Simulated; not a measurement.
System: Tl, space group Fm-3m (No. 225).

Structure:
```cif
data_structure
_symmetry_space_group_name_H-M 'P 1'
_symmetry_Int_Tables_number 1
_cell_length_a 3.4624
_cell_length_b 3.4624
_cell_length_c 3.4624
_cell_angle_alpha 60.000
_cell_angle_beta 60.000
_cell_angle_gamma 60.000
_cell_volume 29.35
loop_
_atom_site_label
_atom_site_type_symbol
_atom_site_fract_x
_atom_site_fract_y
_atom_site_fract_z
_atom_site_occupancy
Tl1 Tl 0.00000 0.00000 0.00000 1
```

Input of one of the runs behind the figure:
```
crystal:
  lattice:
    - [0.0, 2.4235422983, 2.4235422983]
    - [2.4235422983, 0.0, 2.4235422983]
    - [2.4235422983, 2.4235422983, 0.0]
  atoms:
    - { symbol: Tl, position: [0.0, 0.0, 0.0] }
basis:
  ecutwfc: 420
kpoints:
  mp_grid: { grid: [14, 14, 14] }
hamiltonian:
  xc: pbe
  dispersion: d3bj
scf:
  occupations: { method: gaussian, width: 0.1 }
output:
  forces: true
  stress: true
  eigenvalues: true
```

Run as:
```bash
dft run input.yaml --threads 1 --pin off --max-ram 2560MiB --backend cpu --events-out ev --progress --plain --runs-dir out
```

Calculation: third-order Birch-Murnaghan fit to density functional energies at scaled volumes of the given relaxed cell, shape and atoms relaxed at each volume (as far as symmetry leaves them free); energies count from the fitted minimum; plane waves with PAW datasets, Γ-centred k mesh. Level: PBE with D3(BJ), no spin polarisation.

- wave cutoff: 420 eV
- k mesh: 14×14×14
- occupations: Gaussian
- smearing width: 0.1 eV

Predict the energy above the minimum against volume. The volume takes the values 25.828, 26.709, 27.589, 28.470, 29.350, 30.231, 31.111, 32.285 Å³/atom.

A third-order Birch–Murnaghan fit gives V0 = 29.35 Å³/atom, B0 = 32.8 GPa and B′ = 5.5. The energy above the minimum is 56.9 meV/atom at volume 25.828 Å³/atom and 24.5 meV/atom at 32.285 Å³/atom; the lowest computed point is at volume 29.350 Å³/atom (0.0 meV/atom), in a single well. The solid is metallic at every point.

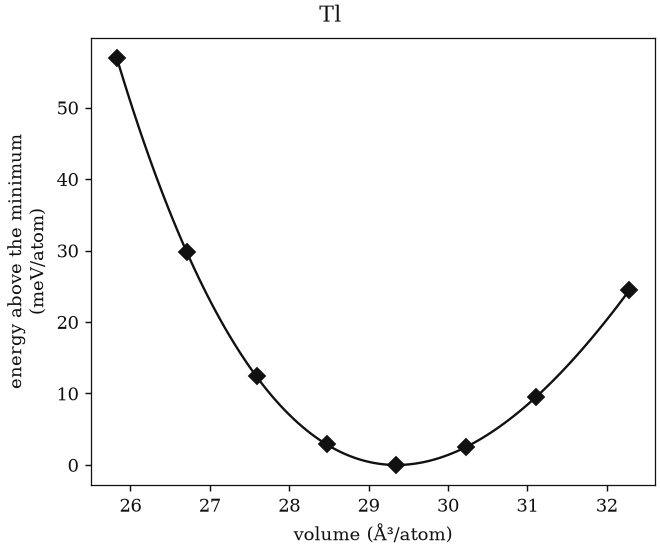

Wall time of the runs, where recorded: PBE+D3(BJ) single point (7 runs), 1.3 to 1.9 s each; PBE+D3(BJ) cell relaxation, 6 s. They ran on one thread of Arm Neoverse V2. This isn't a like-for-like benchmark. The hosts were shared with other jobs. The program was a development build.
